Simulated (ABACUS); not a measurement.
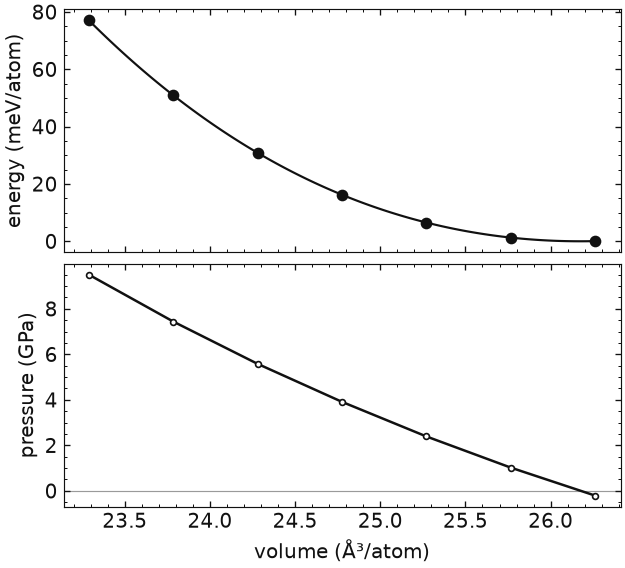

Method: DFT in plane waves or numerical atomic orbitals with pseudopotentials, no spin polarisation; energies at scaled volumes of the given cell, shape and fractions fixed, counted from the fit's minimum, third-order Birch-Murnaghan fit (ABACUS 3.10.1). Level: PBE.

- k mesh: 8×8×4
- occupations: Fermi–Dirac
- smearing width: 0.05 eV
- potentials: PseudoDojo NC SR 0.4.1 PBE standard
- wave cutoff: 1361 eV
- density cutoff: 5442 eV
- program settings: basis DZP

Cell as given: a = 4.122 Å, b = 4.122 Å, c = 6.735 Å, α = 90.00°, β = 90.00°, γ = 120.00°; 4 atoms.

Caption: Energy and pressure against volume for ScTe, space group P6_3/mmc (No. 194).

A third-order Birch–Murnaghan fit gives V0 = 26.17 Å³/atom, B0 = 63.1 GPa and B′ = 4.3. The energy falls from 77.09 meV/atom at volume 23.29 Å³/atom to 0.06 meV/atom at 26.26 Å³/atom. The pressure falls from 9.50 GPa at volume 23.29 Å³/atom to −0.21 GPa at 26.26 Å³/atom, and changes sign near 26.18 Å³/atom.

Keep in mind: the fit and the printed pressures don't fully agree, or the minimum lies near the end of the range; home made orbitals; shape and atomic fractions are frozen while scaling, which makes layered, chain and framework solids too stiff.

Cost: 8 timed runs behind this (PBE equation of state; inputs of 4 atoms) took 10 to 80 s of wall time each (median 11 s), on 4 MPI ranks of AMD EPYC 7B13 (Zen 3). Launch command: `OMP_NUM_THREADS=1 mpirun -np 4 abacus > log`. The hosts were shared, so the times are rough.
